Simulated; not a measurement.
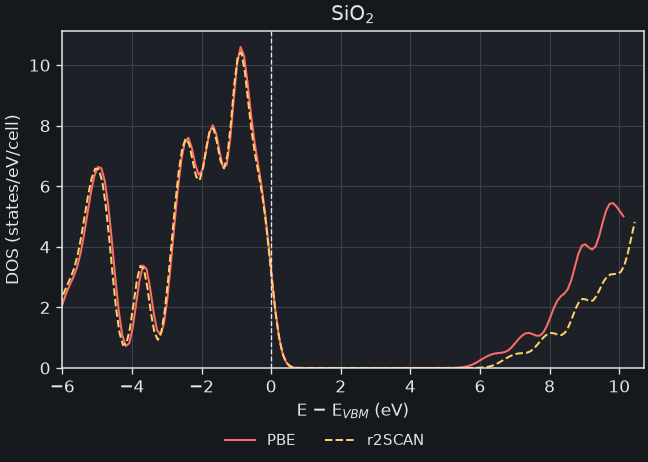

Total densities of states of SiO₂, space group R32 (No. 155), 9 atoms in the primitive cell (a = 7.951 Å, c = 7.850 Å (hexagonal axes)), by two methods on the same cell. The DOS curves are built from the levels of the k mesh with Gaussians 0.55 eV wide, which also blur the band edges; ripples of that width can come from the mesh. Each is counted from its own valence-band top.

Question: How do the methods compare?

Answer: PBE gives a gap of 5.71 eV and r2SCAN gives a gap of 6.36 eV.

Settings. PBE: built-in PAW, no spin polarisation, no spin-orbit coupling, 5×5×5 k mesh, 420 eV cutoff, Fermi-Dirac smearing of 0.05 eV. r2SCAN: built-in PAW, no spin polarisation, no spin-orbit coupling, 5×5×5 k mesh, 500 eV cutoff, Fermi-Dirac smearing of 0.05 eV.

Gaps are the smallest over all k points computed. The cell is at 0 GPa in r2SCAN and 4 GPa in PBE. LDA, GGA and most meta-GGA functionals understate gaps. The usual form of SiO2 is α-quartz. r2SCAN: the PAW data sets were made with another functional.

Wall-clock times with 9 atoms in the input: PBE band structure, 12 s on 4 threads of Intel Xeon at 2.7 GHz; r2SCAN band structure, 27 s on 4 threads of Arm Neoverse V1. This isn't a like-for-like benchmark. The hosts were shared, so the times are rough. The program was a development build.
